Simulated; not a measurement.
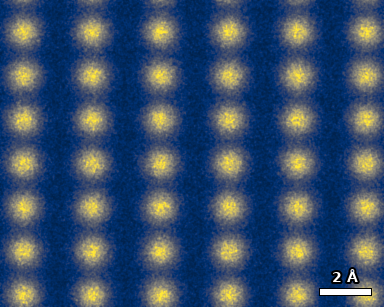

An image along [210] of one of the structures below (computed or model cells, partly hypothetical, each in its standard cell). The image is simulated as a sum over atoms of Z^1.8, blurred by a 0.96 Å probe (no channelling). The probe carries 25 % of its weight in a tail 2.5 times as wide. Shot noise was added.

A. Fe
Space group Im-3m (No. 229). a = 2.700 Å, b = 2.700 Å, c = 2.700 Å, α = 90.00°, β = 90.00°, γ = 90.00°
| atom | site | symmetry | x | y | z |
| --- | --- | --- | --- | --- | --- |
| Fe | 2a | m-3m | 0.0000 | 0.0000 | 0.0000 |

B. Ga
Space group Fm-3m (No. 225). a = 4.154 Å, b = 4.154 Å, c = 4.154 Å, α = 90.00°, β = 90.00°, γ = 90.00°
```csv
atom,site,symmetry,x,y,z
Ga,4a,m-3m,0.0000,0.0000,0.0000
```

C. Hg
Space group Pm-3m (No. 221). a = 3.094 Å, b = 3.094 Å, c = 3.094 Å, α = 90.00°, β = 90.00°, γ = 90.00°
```tsv
atom	site	symmetry	x	y	z
Hg	1a	m-3m	0.0000	0.0000	0.0000
```

D. Y
Space group P6_3/mmc (No. 194). a = 3.539 Å, b = 3.539 Å, c = 5.525 Å, α = 90.00°, β = 90.00°, γ = 120.00°
```tsv
atom	site	symmetry	x	y	z
Y	2c	-6m2	0.3333	0.6667	0.2500
```

Q: Which structure was imaged?

D, Y. Along [210] the projected cells are A 1.21 × 1.48 Å, 114°; B 0.93 × 2.08 Å, 90°; C 1.38 × 3.09 Å, 90°; D 1.77 × 2.76 Å, 90°. The image repeats as D does.

Structure D: the geometry relaxed with DFT, LDA (PW92), plane waves (420 eV) with PAW, scalar-relativistic.

Cost: 4 timed runs behind this took 0.72 to 15 s of wall time each, on 1 to 4 threads of Intel Xeon Platinum 8259CL (Skylake/Cascade Lake), where recorded. Launch command of the longest: `dft run input.yaml --threads 1 --pin off --max-ram 3584MiB --backend cpu --events-out ev --progress --plain --runs-dir out`. Some hosts were shared, and the program was a development build.
